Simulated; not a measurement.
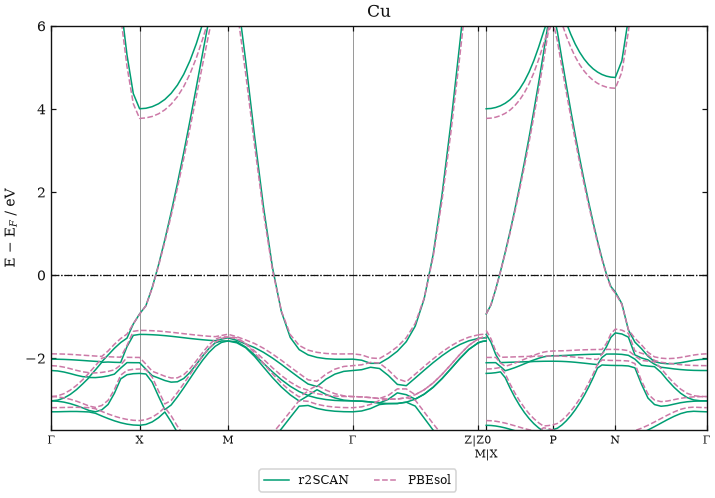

Band structures of Cu, space group I4/mmm (No. 139), 1 atom in the cell, by two methods on the same cell. Each is counted from its own Fermi level.

> How do the methods compare?

Both give a metal. The 1 bands that come within 1 eV of the Fermi level differ by 0.17 eV on average and by 0.46 eV at most (at Z).

Settings. r2SCAN: DFT r2SCAN, scalar-relativistic, plane waves, PAW, no spin polarisation, 20×20×20 k mesh, 500 eV cutoff. PBEsol: DFT PBEsol, scalar-relativistic, plane waves, PAW, no spin polarisation, 20×20×20 k mesh, 420 eV cutoff, Gaussian smearing of 0.1 eV.

Timing: of two timed runs behind this, the shorter needed 35 s of wall time and the longer 48 s, on one thread of Intel Xeon Platinum 8259CL (Skylake/Cascade Lake). The hosts were shared with other jobs. The program was a development build.
